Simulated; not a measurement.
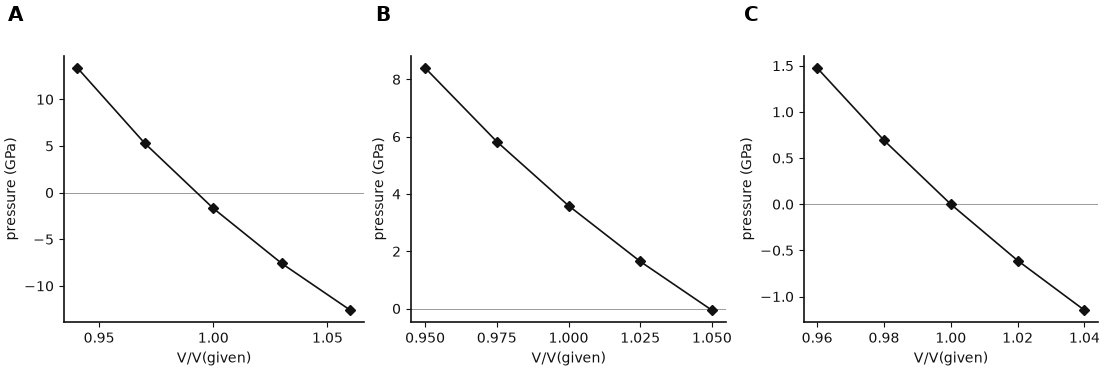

Each panel shows the pressure against V/V(given) for one of these solids: Cl, P6_3/mmc (No. 194), 22.9 Å³/atom; GeAs, I4mm (No. 107), 20.1 Å³/atom; TiO, Fm-3m (No. 225), 9.9 Å³/atom.

Method: periodic Kohn-Sham DFT of a crystal at fixed atoms, scaled to the stated factor times the given cell; pressure positive in compression, energy less spherical unpolarised free atoms. Level: PBE.

Question: Match the panels to the solids.

Answer: A is TiO (pressure from −12.6 GPa to 13.4 GPa); B is GeAs (pressure from −0.057 GPa to 8.399 GPa); C is Cl (pressure from −1.148 GPa to 1.476 GPa).

For Cl, limits of the calculation: no gap: field gradients move with the k mesh; the atomic fractions, and in a volume scan the shape, are frozen while scaling, which makes layered, chain and framework solids too stiff.

For GeAs, limits of the calculation: no gap: field gradients move with the k mesh; the atomic fractions, and in a volume scan the shape, are frozen while scaling, which makes layered, chain and framework solids too stiff.

Run times: 15 timed runs behind this (inputs of 2 atoms) needed 6.3 to 52 s of wall time each (median 14 s), on one thread of Arm Neoverse N1 or Arm Neoverse V1 (where recorded). Some hosts were shared, and the program was a development build.
